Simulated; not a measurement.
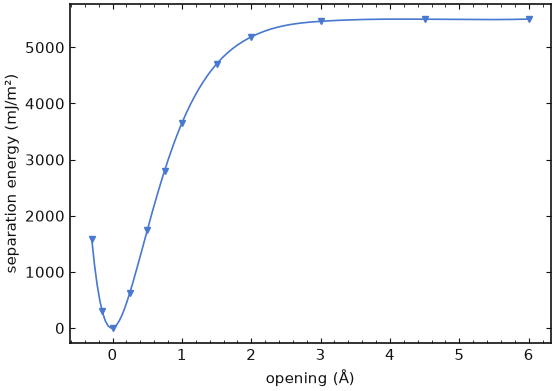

Computed with an electronic-structure code: rigid opening of a crystal across a plane by lengthening cell vector c along the normal, one cut a cell, unrelaxed, by plane-wave density functional theory with PAW datasets, free energies less that of the undisturbed cell; scalar-relativistic. Level: PBEsol, no spin polarisation.

- wave cutoff: 420 eV
- k mesh: 20×20×4
- occupations: Gaussian
- smearing width: 0.15 eV
- k shift: (0, 0, 0) (mesh steps)
- start: as given
- height of the cut: 0 (fraction of cell vector c)

Starting cell:
```
CELL_PARAMETERS angstrom
1.91970 -1.91970 0.00000
1.91970 0.00000 -1.91970
7.67880 7.67880 7.67880
ATOMIC_POSITIONS crystal
Ir 0.66667 0.66667 0.08332
Ir 0.00000 0.00000 0.91665
Ir 0.33333 0.33333 0.24998
Ir 0.66667 0.66667 0.58332
Ir 0.00000 0.00000 0.41665
Ir 0.33333 0.33333 0.74998
```

Figure. Separation energy against opening for Ir, space group Fm-3m (No. 225).

The energy levels off at about 5500 mJ/m², the work of separating the two rigid halves, or 2750 mJ/m² for each new face on average. The energy rises on both sides of the starting structure, which is therefore the lowest of these points. The separation energy is 1592.2 mJ/m² at opening −0.30 Å and 5502.1 mJ/m² at 6.00 Å; the lowest computed point is at opening 0.00 Å (0.0 mJ/m²), in a single well. The greatest sampled traction is 45.4 GPa. The opening at greatest traction is 0.5 Å.

Caveats: reference crystal is not relaxed.

Run times: 12 of the runs behind this (PBEsol single point; inputs of 6 atoms) took 11 to 29 s of wall time each (median 16 s), on 2 threads of AMD EPYC 7R43 (Zen 3). Launch command: `dft run input.yaml --threads 2 --pin off --max-ram 5120MiB --backend cpu --events-out ev --progress --plain --runs-dir out`. The hosts were shared with other jobs. The program was a development build.
